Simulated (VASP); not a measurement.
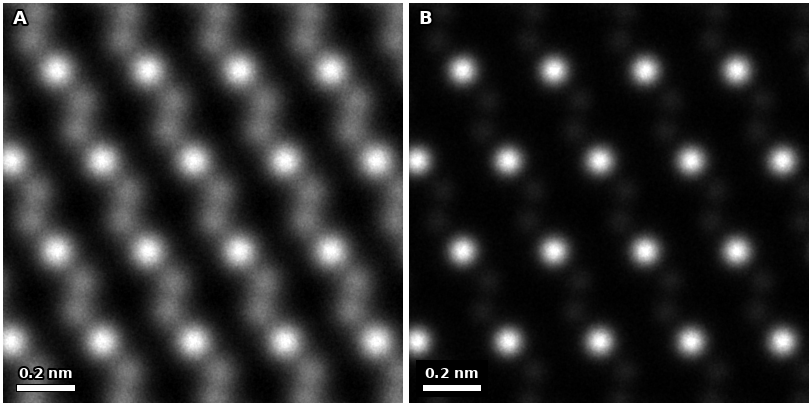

Two simulated images of the same area of HfS2 (P-3m1, No. 164) along [101], with a probe of 0.75 Å. One is incoherent Z contrast (Z^1.6 per atom), the other the projected potential of neutral atoms blurred by the probe (iDPC-like, thin sample). Brightness is counted from the darkest point of the image. Shot noise was added. Structure used: the geometry relaxed with VASP Kohn-Sham DFT of a periodic cell, PBE, VASP PAW PBE potentials, gw in VASP 6.6.1.

Which panel is which, and how can one tell?

Answer. B is the Z-contrast image and A the potential image. The columns of 1 S per repeat reach about 10 % of the brightest peak (1 Hf) in B but about 45 % in A, mainly since the potential grows much more slowly with atomic number.

The PBE cell relaxation behind this (3 atoms in its input) needed 20 min of wall time on one MPI rank of Intel Xeon Platinum 8375C (Ice Lake). Launch command: `mpirun -np 1 vasp_std > vasp.out`. The host was shared with other jobs.
